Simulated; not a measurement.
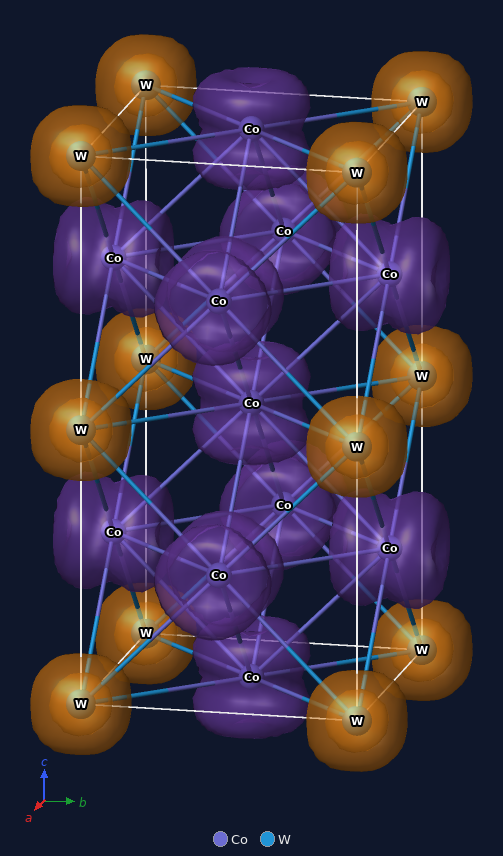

Figure. Co₃W. Isosurfaces of the spin density at +0.04 (orange) and −0.04 e/Å³ (purple), seen slightly off an axis. Sticks mark near contacts.

Space group Pm-3m; a cell that goes back to a database of computed crystals (as listed there, or changed since), not necessarily the ambient phase; spin-polarised.

The calculation used DFT r2SCAN, scalar-relativistic, plane waves, PAW.

In a PAW calculation such maps are meaningful between the atoms, not at the nuclei.

```
Co W
1.0
     3.56466    0.00000    0.00000
     0.00000    3.56466    0.00000
     0.00000    0.00000    7.12932
Co W
6 2
Direct
  0.50000 0.50000 0.00000
  0.50000 0.50000 0.50000
  0.50000 0.00000 0.25000
  0.50000 0.00000 0.75000
  0.00000 0.50000 0.25000
  0.00000 0.50000 0.75000
  0.00000 0.00000 0.00000
  0.00000 0.00000 0.50000
```

Where is the spin, and how is it ordered?

The largest spin moments sit on Co: −0.5 μB (×6) in one cell of 8 atoms, with smaller moments on other sites: W (up to +0.18 μB): parallel moments on the main sites in this solution. The cell of the calculation (8 atoms) carries 2.1 μB of net spin moment.

Cost: the r2SCAN single point behind this (8 atoms in its input) took 5.1 min on 2 threads of Intel Xeon at 2.5 GHz (Skylake/Cascade Lake), with a peak memory of 1.4 GiB. The command was `dft run input.yaml --threads 2 --pin off --max-ram 5120MiB --backend cpu --events-out ev --progress --plain --runs-dir out`. The host was shared with other jobs. The program was a development build.
